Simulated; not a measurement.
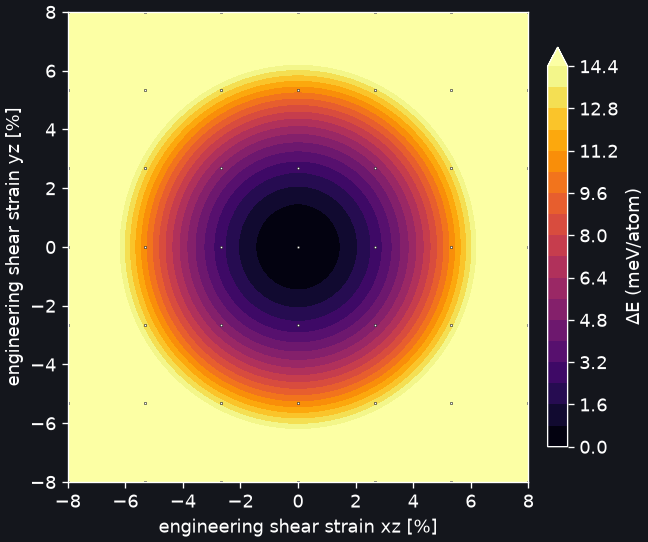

BeS (F-43m, No. 216; 2 atoms in the cell). The energy is mapped over two homogeneous strains. The first coordinate is: engineering shear strain xz; the second: engineering shear strain yz. Relaxed at each point: the atoms inside the fixed cell. Grid: 7 × 7 points; 10 points were computed and 39 follow by symmetry. Points are written as (first, second). All energies are given in meV/atom relative to the lowest grid point. Method: DFT PBE, scalar-relativistic, plane waves, PAW. Settings: cutoff 520 eV, k-mesh 8×8×8, gaussian smearing 0.05 eV, no spin polarisation.

The picture shows filled contours, dots at the grid points, one colour for all values above the top of the scale. Between grid points the surface is interpolated.

**Where is the minimum, and how stiff is the crystal against these two strains (in GPa)?**

The interpolated minimum is at 0.0 % and 0.0 %. Divided by the cell volume of 29.0 Å³, the second derivatives of the energy there are about 82 GPa along the first strain and 82 GPa along the second, with a cross term of about 0 GPa (relaxed ions). Round the minimum the contours are nearly round: the two directions are equally stiff and uncoupled.

Run time: the run behind this (2 atoms in its input) took 5.9 min of wall time on one thread of Arm Neoverse N1. The command was `dft run input.yaml --threads 1 --pin off --max-ram 2048MiB --backend cpu --events-out ev --progress --plain --runs-dir out`. The host was shared with other jobs. The program was a development build.
